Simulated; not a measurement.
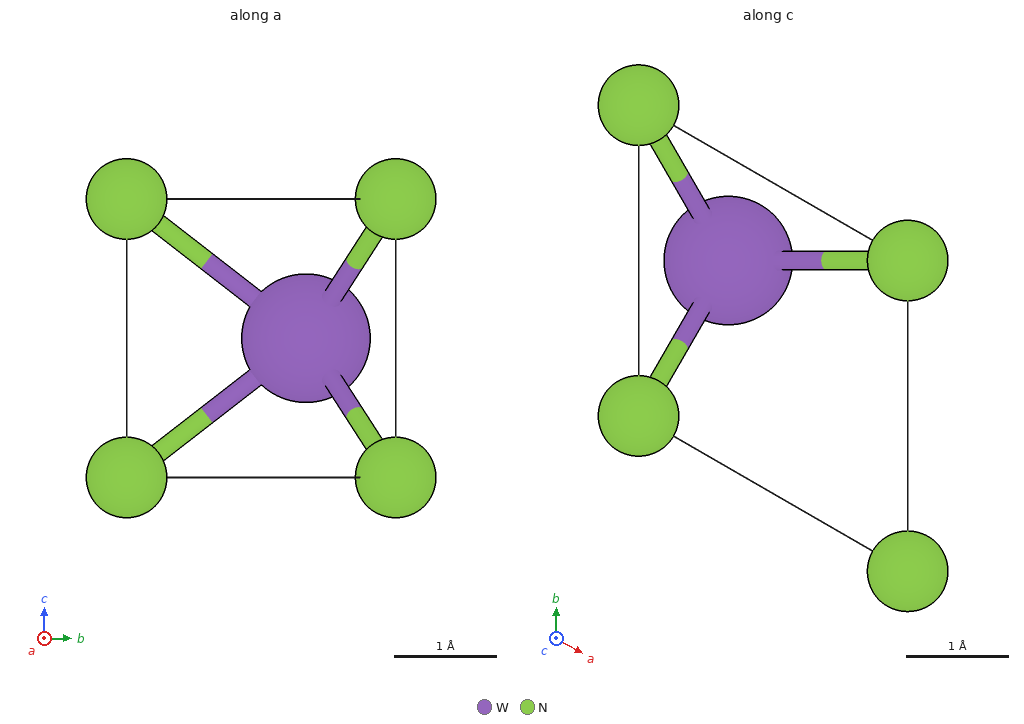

A ball-and-stick rendering, viewed along the a axis and along the c axis. The simulation cell is drawn as a box.

Input deck:
```yaml
crystal:
  lattice:
    - [3.0664329301, 0.0, 0.0]
    - [-1.533216465, 2.6556088165, 0.0]
    - [0.0, 0.0, 2.7480715]
  atoms:
    - { symbol: W, position: [0.3333333333, 0.6666666667, 0.5] }
    - { symbol: "N", position: [0.0, 0.0, 0.0] }
basis:
  ecutwfc: 420
kpoints:
  mp_grid: { grid: [18, 18, 14] }
hamiltonian:
  xc: pbe
scf:
  occupations: { method: gaussian, width: 0.1 }
output:
  forces: true
  stress: true
  eigenvalues: true
  populations: true
```
Run as:
```sh
dft run input.yaml --threads 1 --pin off --max-ram 1331MiB --backend cpu --events-out ev --progress --plain --runs-dir out
```

Electronic-structure method: unnamed code, DFT PBE, scalar-relativistic, plane waves, PAW. Parameters: E_cut = 420 eV, k-point mesh 18×18×14, Gaussian smearing of 0.1 eV, no spin polarisation.

Metal or not?

No gap: in this calculation bands cross the Fermi level.

What is the computed pressure?

The computed pressure is -19.7 GPa (stretched: it would shrink). The stress isn't hydrostatic: its largest component is 31.9 GPa in size.

The model was built from a structure as deposited in the Crystallography Open Database. The cell was then strained or its atoms displaced on purpose. A calculation with the program used it as input.

At this level of theory the cell isn't at rest (stretched, at -20 GPa), so its distances can differ from those at equilibrium, the more so the softer the solid.

Timing: the PBE single point behind this (2 atoms in its input) needed 10 s on one thread (processor not recorded). The program was a development build.
